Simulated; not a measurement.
**Mending a single-point calculation on Ge**

System: Ge (Imma, 2 atoms in the cell).
Method of run A: DFT, PBE, plane waves, PAW, no spin polarisation.

The structure derives from an entry of the Crystallography Open Database. Some settings of this run were made unusual or wrong on purpose. Text and figures count atoms from 1; the logs count them from 0 in places.

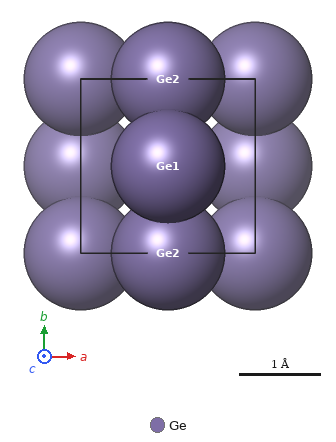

Figure 1. The structure as given in the input (spheres-only view of the cell 2 times as large as that of the calculation, set on its symmetry axes, along the c axis; atoms are numbered from 1 in the order of the input).

## Input, run A
```yaml
crystal:
  lattice:
    - [0.0, 1.52431275, 1.52431275]
    - [1.52431275, 0.0, 1.52431275]
    - [1.52431275, 1.52431275, 0.0]
  atoms:
    - { symbol: Ge, position: [0.534715776, 0.465284224, 0.465284224] }
    - { symbol: Ge, position: [0.715284224, 0.784715776, 0.784715776] }
basis:
  ecutwfc: 420
kpoints:
  mp_grid: { grid: [18, 18, 18] }
hamiltonian:
  xc: pbe
scf:
  occupations: { method: gaussian, width: 0.15 }
  max_iter: 60
output:
  forces: true
  eigenvalues: true
  stress: true
```

Launched with:
```bash
dft run input.yaml --threads 2 --pin off --max-ram 5120MiB --backend cpu --events-out ev --progress --plain --runs-dir out
```

Hardware: 2 threads of Intel Xeon @ 2.50GHz (Skylake/Cascade Lake), 189 GiB of memory available, shared host.

## Output, shortened to warnings, some set-up lines, iterations and results (run A)
```
Basis set: ecut = 420 eV, 137 PW (Γ), exchange–correlation on 30×30×30 points (8 copies of the dense FFT grid, shifted against one another)
Symmetry: 8 space group operations
k-points: 865 of 5832
Initial density: superposition of atomic densities (neutral atoms: chi_scale 0, normalization atom), corrected by the library's trained network
[...]
SCF iter   1: F=—  HF=-8441.125647 eV  |F-HF|=—  |Δ(HF+E_count)|=         —  Δρ=8.63e-1  dr2=2.77e1  ethr=1.77e-3  ⟨swp⟩=10.0  Hψ=125044  notcnv=0
SCF iter   2: F=—  HF=-8430.369244 eV  |F-HF|=—  |Δ(HF+E_count)|=    1.08e1  Δρ=3.28e-1  dr2=2.46e0  ethr=1.77e-3  ⟨swp⟩=7.1  Hψ=68164  notcnv=0  defer=124
SCF iter   3: F=—  HF=-8429.493129 eV  |F-HF|=—  |Δ(HF+E_count)|=   8.76e-1  Δρ=8.29e-2  dr2=1.52e-1  ethr=1.77e-3  ⟨swp⟩=5.0  Hψ=42566  notcnv=0  defer=128
SCF iter   4: F=—  HF=-8429.481519 eV  |F-HF|=—  |Δ(HF+E_count)|=   1.16e-2  Δρ=1.27e-2  dr2=2.27e-3  ethr=5.43e-4  ⟨swp⟩=3.8  Hψ=33576  notcnv=0  defer=119
SCF iter   5: F=—  HF=-8429.486264 eV  |F-HF|=—  |Δ(HF+E_count)|=   4.75e-3  Δρ=2.43e-3  dr2=1.16e-4  ethr=8.11e-6  ⟨swp⟩=3.7  Hψ=36678  notcnv=0  defer=110
SCF iter   6: F=—  HF=-8429.486368 eV  |F-HF|=—  |Δ(HF+E_count)|=   1.04e-4  Δρ=1.89e-4  dr2=4.98e-7  ethr=4.15e-7  ⟨swp⟩=3.6  Hψ=33519  notcnv=0  defer=110
SCF iter   7: F=—  HF=-8429.486364 eV  |F-HF|=—  |Δ(HF+E_count)|=   4.56e-6  Δρ=2.97e-5  dr2=2.05e-8  ethr=3.57e-10  ⟨swp⟩=22.0  Hψ=181118  notcnv=0
SCF iter   8: F=-8429.486364 eV  HF=-8429.486364 eV  |F-HF|=7.09e-11  |Δ(HF+E_count)|=   5.20e-9  Δρ=2.38e-6  dr2=1.45e-10  ethr=7.32e-11  ⟨swp⟩=5.0  Hψ=78900  notcnv=0
SCF 1 converged in 8 iterations: F = -8429.486364 eV  dr2 = 1.45e-10
SCF converged after 8 iterations
Free energy (F): -8429.486364 eV
Harris-Foulkes:  -8429.486364 eV  (|F-HF|=7.09e-11)
Internal energy: -8429.480637 eV  (E = F + TS)
E sigma→0 (E₀):  -8429.483501 eV
Entropy (-TS):   -0.005727 eV (-2.863 meV/atom)
Fermi energy:    72.874654 eV
--- Per-component energies (eV) ---
  E_band       = 1010.464622
  E_kinetic    = 362.326186
  E_local      = -1604.786992  (includes V_loc(G=0)·N_el)
  E_nonlocal   = 972.258021
  E_hartree    = 1053.923348
  E_xc         = -202.150917
  E_vxc        = -192.332685  (∫ρ·V_xc dr)
  E_paw        = -4059.389367  (= ΣΔE_a)
  E_vpaw       = -634.847672  (= ΣTr[D̂ρ^β])
  E_aug_tail   = 0.001107  (compensation charges beyond the density's cutoff)
  E_ewald      = -4951.662023
  E_smearing   = -0.005727  (= −TS)
  E_closure    = -0.000000  (closes the sum)
  Σ components = -8429.486364   (vs F -8429.486364, Δ=0.00e0)
--- Forces (eV/Å), atoms counted from 1 ---
  atom   1  Ge    59.28961984    -0.00000000     0.00000000
  atom   2  Ge   -59.28961984     0.00000000    -0.00000000
  max |Σ_I F_I| component: 0.00e0 eV/Å
--- Stress (GPa, compression-positive) ---
     5661.065899      -0.000000      -0.000000
        0.000000    6516.474912   -2274.313485
       -0.000000   -2274.313485    6516.474912
  P = ⅓ Tr σ = 6231.3386 GPa (62313.386 kbar)
```

> What should be changed in this input?

A setting was made wrong on purpose: a lattice far too small (`crystal.lattice`). The atoms are squeezed together and the pressure is enormous. The run converged all the same; its numbers are those of the faulty input and shouldn't be used.

A run of the same system that converges differs from this input as follows (lines with − go, lines with + come):
```diff
-    - [0.0, 1.52431275, 1.52431275]
-    - [1.52431275, 0.0, 1.52431275]
-    - [1.52431275, 1.52431275, 0.0]
+    - [0.0, 2.8805347709, 2.8805347709]
+    - [2.8805347709, 0.0, 2.8805347709]
+    - [2.8805347709, 2.8805347709, 0.0]
-  max_iter: 60
+  write_density: true
+  write_potential: true
+  elf: true
+  volumetric_format: npy
```

## Output, shortened to warnings, some set-up lines, iterations and results (run B)
```
Basis set: ecut = 420 eV, 941 PW (Γ), exchange–correlation on 60×60×60 points (8 copies of the dense FFT grid, shifted against one another)
Symmetry: 8 space group operations
k-points: 865 of 5832
Initial density: superposition of atomic densities (neutral atoms: chi_scale 0, normalization atom), corrected by the library's trained network
[...]
SCF iter   1: F=—  HF=-8589.230396 eV  |F-HF|=—  |Δ(HF+E_count)|=         —  Δρ=1.50e-3  dr2=8.38e-4  ethr=1.77e-3  ⟨swp⟩=5.4  Hψ=72433  notcnv=0
SCF iter   2: F=—  HF=-8589.229903 eV  |F-HF|=—  |Δ(HF+E_count)|=   4.93e-4  Δρ=9.76e-4  dr2=3.80e-4  ethr=2.99e-6  ⟨swp⟩=2.6  Hψ=35021  notcnv=0
SCF iter   3: F=—  HF=-8589.230030 eV  |F-HF|=—  |Δ(HF+E_count)|=   1.27e-4  Δρ=4.09e-4  dr2=8.28e-5  ethr=1.36e-6  ⟨swp⟩=2.0  Hψ=27492  notcnv=0
SCF iter   4: F=—  HF=-8589.229996 eV  |F-HF|=—  |Δ(HF+E_count)|=   3.32e-5  Δρ=1.71e-4  dr2=1.47e-5  ethr=2.96e-7  ⟨swp⟩=2.0  Hψ=27333  notcnv=0
SCF iter   5: F=—  HF=-8589.230005 eV  |F-HF|=—  |Δ(HF+E_count)|=   8.56e-6  Δρ=6.60e-5  dr2=3.42e-6  ethr=5.26e-8  ⟨swp⟩=2.0  Hψ=27623  notcnv=0
SCF iter   6: F=—  HF=-8589.230008 eV  |F-HF|=—  |Δ(HF+E_count)|=   2.57e-6  Δρ=2.94e-5  dr2=2.86e-7  ethr=1.22e-8  ⟨swp⟩=2.0  Hψ=19539  notcnv=0
SCF iter   7: F=-8589.230008 eV  HF=-8589.230008 eV  |F-HF|=2.73e-8  |Δ(HF+E_count)|=   1.68e-7  Δρ=1.05e-5  dr2=2.77e-8  ethr=3.57e-10  ⟨swp⟩=8.9  Hψ=101186  notcnv=0
SCF 1 converged in 7 iterations: F = -8589.230008 eV  dr2 = 2.77e-8
SCF converged after 7 iterations
Free energy (F): -8589.230008 eV
Harris-Foulkes:  -8589.230008 eV  (|F-HF|=2.73e-8)
Internal energy: -8589.226153 eV  (E = F + TS)
E sigma→0 (E₀):  -8589.228080 eV
Entropy (-TS):   -0.003855 eV (-1.927 meV/atom)
Fermi energy:    8.017430 eV
--- Per-component energies (eV) ---
  E_band       = -319.668894
  E_kinetic    = 222.349217
  E_local      = -5050.204752  (includes V_loc(G=0)·N_el)
  E_nonlocal   = 836.026611
  E_hartree    = 2212.164060
  E_xc         = -150.895569
  E_vxc        = -128.815101  (∫ρ·V_xc dr)
  E_paw        = -4038.360777  (= ΣΔE_a)
  E_vpaw       = -623.367735  (= ΣTr[D̂ρ^β])
  E_aug_tail   = 0.000713  (compensation charges beyond the density's cutoff)
  E_ewald      = -2620.305657
  E_smearing   = -0.003855  (= −TS)
  E_closure    = 0.000000  (closes the sum)
  Σ components = -8589.230008   (vs F -8589.230008, Δ=0.00e0)
--- Forces (eV/Å), atoms counted from 1 ---
  atom   1  Ge     3.35928181    -0.00000000     0.00000000
  atom   2  Ge    -3.35928181     0.00000000     0.00000000
  max |Σ_I F_I| component: 4.34e-18 eV/Å
--- Stress (GPa, compression-positive) ---
       -0.215834       0.000000      -0.000000
        0.000000       6.437589     -11.520814
       -0.000000     -11.520814       6.437589
  P = ⅓ Tr σ = 4.2198 GPa (42.198 kbar)
```

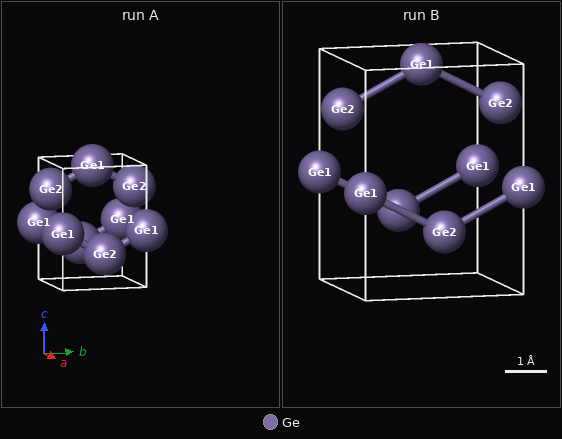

Figure 2. The two input geometries at one scale (ball-and-stick view of the cell 2 times as large as that of the calculation, set on its symmetry axes, seen slightly off an axis). No atom moves by more than 0.005 Å relative to the cell. Cell: a = b 2.156 → 4.074 Å (+89.0 %), c 3.049 → 5.761 Å (+89.0 %). Volume +574.8 %. Among the contacts that change: Ge1–Ge2 1.210 → 2.287 Å.

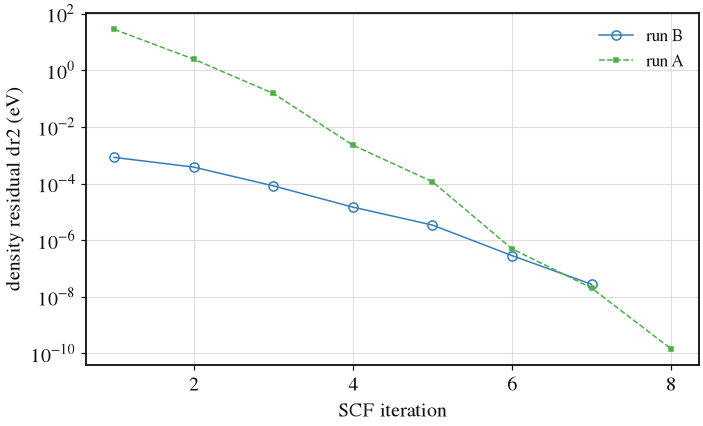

Figure 3. Convergence of the two runs: density residual dr2 against the SCF iteration. Run B takes 7 iterations in all, and run A takes 8.

## The two runs side by side

| quantity | run A | run B |
| --- | --- | --- |
| outcome | converged | converged |
| free energy per atom (eV) | −4214.7432 | −4294.6150 |
| energy per atom, smearing taken to zero (eV) | −4214.7418 | −4294.6140 |
| gap on the mesh (eV) | 0.00 | 0.00 |
| pressure (GPa) | 6231.34 | 4.22 |
| volume per atom (Å³) | 3.54 | 23.90 |
| largest force (eV/Å) | 59.290 | 3.359 |
| SCF iterations | 8 | 7 |
| irreducible k-points | 865 | 865 |
| plane waves at Γ | 137 | 941 |
| wall time (shared host) | 31 s | 98 s |

With the same functional and potentials, run B lies 79871.8 meV per atom lower. The pressure goes from 6231.34 to 4.22 GPa. The largest force goes from 59.290 to 3.359 eV/Å. The volume per atom goes from 3.54 to 23.90 Å³. The SCF takes 7 iterations against 8. The plane waves at Γ go from 137 to 941. On the same kind of shared host run B took about 3.1 times as long.
